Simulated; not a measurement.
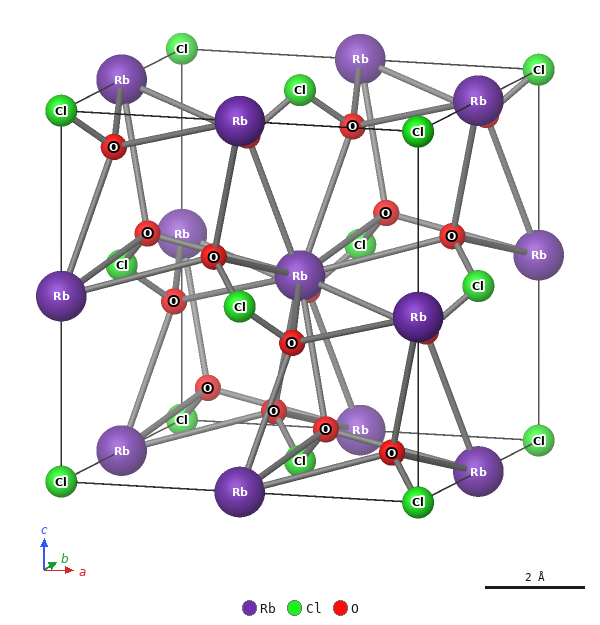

This is a crystal of RbClO4 (set up in F-43m). Style: ball-and-stick. Shown: the conventional cell (4 times the calculation's cell), slightly off an axis. Lengths and directions refer to the drawn axes.

Theory: DFT r2SCAN, scalar-relativistic, plane waves, PAW. (plane-wave cutoff 500 eV; k-point mesh 6 × 6 × 6; occupations gaussian; smearing width 0.02 eV; no spin polarisation)

Now this is done to it. The volume is changed by −3.0 %. The atoms are relaxed in that cell.

### Predict the response.

The energy changes by less than 1 meV per atom. The pressure goes from 0.0 to 0.6 GPa. The volume changes by −3.0 %, with a = b = c 7.612 → 7.535 Å (−1.0 %). The largest moves relative to the cell, 0.014 Å, are those of O atoms. Rb and Cl stay in place. Some distances before and after: O–Rb 3.196 → 3.160 Å. The space group stays F-43m (No. 216).

Wall times with 6 atoms in the input: r2SCAN relaxation, 53 s; r2SCAN single point, 2 min. They ran on one thread of Intel Xeon Platinum 8488C (Sapphire Rapids). The times give a sense of scale, and aren't a controlled comparison. The hosts were shared, and the program was a development build.
